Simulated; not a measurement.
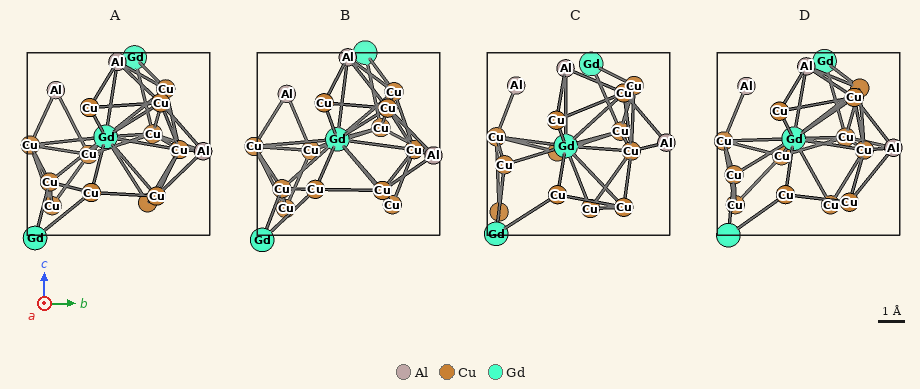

4 geometries from one relaxation of an amorphous cell of composition GdAlCu4 (coarse preliminary run), in shuffled order. Style: ball-and-stick. Shown: the cell of the calculation, along the a axis.

Theory: DFT PBE, scalar-relativistic, plane waves, PAW. (plane-wave cutoff 420 eV; k-point mesh 1 × 1 × 1; occupations gaussian; smearing width 0.1 eV; collinear spin; atoms relaxed in a fixed cell; force threshold 0.3 eV/Å; at most 10 steps)

Q: Order the frames from highest to lowest energy.

A: C, D, A, B. They are steps 0, 3, 5, 8, at +10.464 eV per cell of the calculation, +3.684 eV per cell of the calculation, +1.602 eV per cell of the calculation relative to the last. The energy falls by 10.464 eV per cell of the calculation in 8 geometry steps. Largest force component: 3.3 eV/Å at the start, 0.27 eV/Å at the end. A Cu atom moves most: 1.26 Å roughly along [−1 3 0]. By element the largest moves are Cu 1.26 Å, Gd 1.06 Å, Al 0.63 Å. The lattice vectors keep their values. Some distances before and after: Cu–Gd 3.024 → 4.592 Å, Cu–Cu 2.278 → 3.531 Å, Cu–Cu 3.795 → 2.604 Å, Cu–Cu 3.628 → 2.464 Å. New bonds form, among them: Al–Cu (3.04 → 2.42 Å), Al–Cu (3.18 → 2.54 Å), Cu–Cu (3.26 → 2.46 Å), Cu–Cu (3.63 → 2.46 Å). Bonds break, among them: Cu–Cu (2.28 → 3.53 Å), Cu–Gd (3.02 → 4.59 Å). Bond angles that change, for instance: Cu–Cu–Gd 66.8° → 116.4°, Cu–Gd–Cu 121.2° → 166.2°, Cu–Cu–Gd 138.6° → 96.8°. The run may lie on a higher electronic state than the lowest, so the end point isn't shown to be the ground-state structure. Cost: 28 s on 8 threads of Arm Neoverse V1, on a shared host, peak memory 0.75 GiB.

Limits of the set-up: the k-point mesh is coarse for a cell with partly filled bands; the periodic images lie only 7.0 Å apart, so the values are limited by the cell's size.
